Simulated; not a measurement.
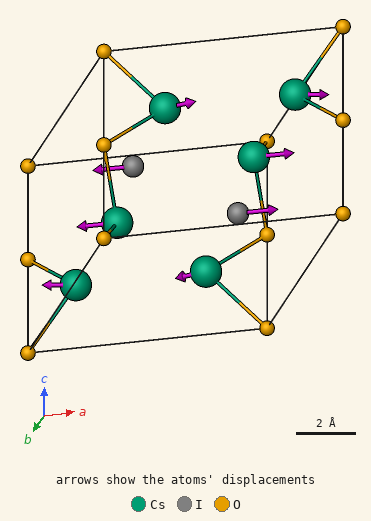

Normal modes of solid Cs₃IO, space group P6₃/mmc (No. 194), at the zone centre. The optical levels lie at 23, 25, 27, 31 (×3), 35 (×2), 39 (×2), 49 (×2), 54 (×2), 62 (×2), 68 (×2), 81, 89, 104, 135 (×2), 166, 238 (×2), 296 cm⁻¹. One mode is drawn. Displacements are drawn as purple arrows; their common scale and sign are arbitrary. A ball-and-stick model of the cell of the calculation, seen from a free direction. Only the shorter bonds are drawn.

These are results of an electronic-structure code, DFT PBE, scalar-relativistic, plane waves, PAW, not measurements. (plane-wave cutoff 420 eV; k-point mesh 6 × 6 × 4; occupations gaussian; smearing width 0.05 eV; no spin polarisation)

Frequencies are those without the non-analytic (LO–TO) term.

Which of these frequencies is the drawn mode's?

Answer. The level at 49 cm⁻¹. This is the E₂g mode (doubly degenerate; one member of the set is drawn), optical level 7 of 17, counted from below, Raman-active by symmetry. The O atoms stay at rest; atoms of one kind move against one another, with no net shift of any sublattice; the kinetic energy is shared as Cs 63 %, I 37 %.

Run time: the PBE phonon run behind this needed 7.6 min of wall time on 2 threads of Arm Neoverse V1, with a peak memory of 1.7 GiB. Launch command: `dft run input.yaml --threads 2 --pin off --max-ram 5120MiB --backend cpu --events-out ev --progress --plain --runs-dir out`. The host was shared, so the time is rough. The program was a development build.
